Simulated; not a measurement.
**PbS: density, localisation and related maps**

Input

```
crystal:
  lattice:
    - [12.02783561, 0.0, 0.0]
    - [0.0, 4.22497401, 0.0]
    - [0.0, 0.0, 4.27501809]
  atoms:
    - { symbol: Pb, position: [0.87134985, 0.25, 0.16490489] }
    - { symbol: Pb, position: [0.37134985, 0.25, 0.33509511] }
    - { symbol: Pb, position: [0.12865015, 0.75, 0.83509511] }
    - { symbol: Pb, position: [0.62865015, 0.75, 0.66490489] }
    - { symbol: S, position: [0.64359556, 0.25, 0.10791036] }
    - { symbol: S, position: [0.14359556, 0.25, 0.39208964] }
    - { symbol: S, position: [0.35640444, 0.75, 0.89208964] }
    - { symbol: S, position: [0.85640444, 0.75, 0.60791036] }
kpoints:
  mp_grid: { grid: [3, 8, 8] }
scf:
  occupations: { method: fermi_dirac, width: 0.01 }
hamiltonian:
  xc: pbe
  pseudopotentials: { kind: paw }
output:
  forces: true
  stress: true
  populations: true
  efg: { quadrupole_moments_barn: { S: -0.0694 }, contact_densities: true }
  write_density: true
  write_potential: true
  elf: true
  volumetric_format: npy
relax:
  f_tol: 0.02
  max_steps: 60
```

Launched as:

```sh
dft run input.yaml --threads 1 --pin off --max-ram 3072MiB --backend cpu --events-out ev --progress --plain --runs-dir out
```

The fields are those of the relaxed geometry.

Space group Pnma; a cell that goes back to a database of computed crystals (as listed there, or changed since), not necessarily the ambient phase.

The calculation used DFT, PBE, plane-wave PAW, default files, scalar-relativistic.

In a PAW calculation such maps are meaningful between the atoms, not at the nuclei.

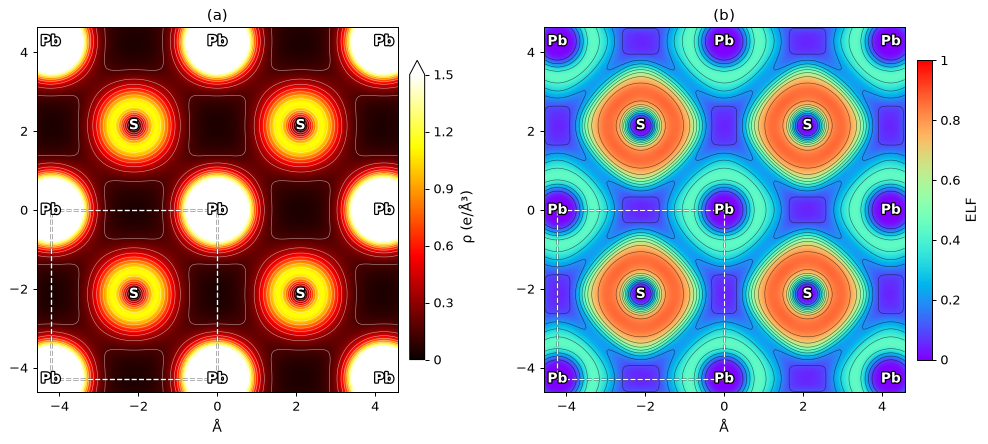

Figure 1. (a) valence charge density (pseudo); (b) ELF on the (100) plane of the calculation cell.

Question: What do the fields say about this system?

Answer: The plane passes through Pb and S nuclei. Pb–S (3.01 Å): the density is about 0.21 e/Å³ at the midpoint; the ELF peaks at about 0.85 in the valence shell of S, 0.8 Å from its nucleus, and drops to about 0.20 between the two atoms. Between the atoms the lowest density in this plane is 0.05 e/Å³.

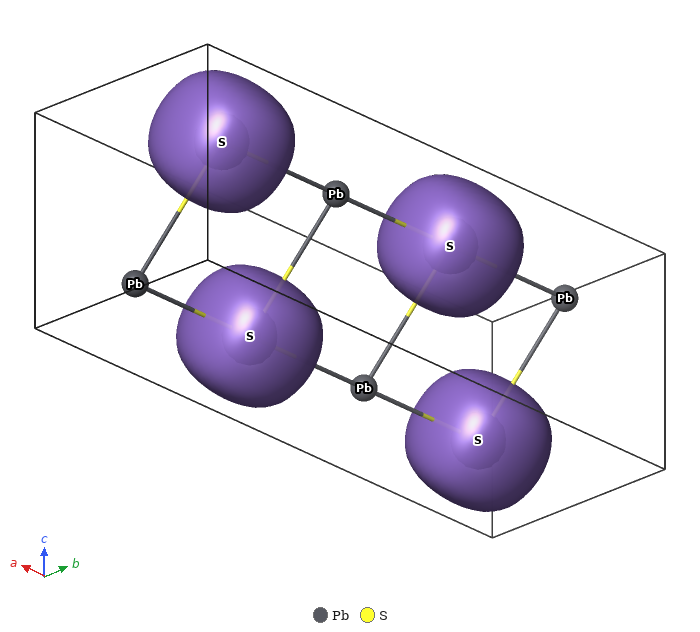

Figure 2. Isosurface of the electron localisation function at 0.65 (purple), seen at an oblique angle. Core shells and regions of very low density are left out. Sticks mark near contacts.

Question: Describe the localisation domains.

Answer: The surface consists of four regions wrapped around S (the valence shell of each), counted in one cell of 8 atoms. Any copies at cell faces, edges or corners count once. Along the contacts the grid gives the following. Pb–S (3.00 Å): the ELF peaks at about 0.85 in the valence shell of S, 0.8 Å from its nucleus, and drops to about 0.20 between the two atoms.

Question: Does the calculation give a band gap?

Answer: It is gapped, with a Kohn–Sham gap of 0.45 eV at the computed k-points, an upper bound to the gap of this method.

Timing: the run behind this (8 atoms in its input) needed 7.9 min of wall time on one thread of Arm Neoverse N1, with a peak memory of 0.72 GiB. The host was shared with other jobs. The program was a development build.
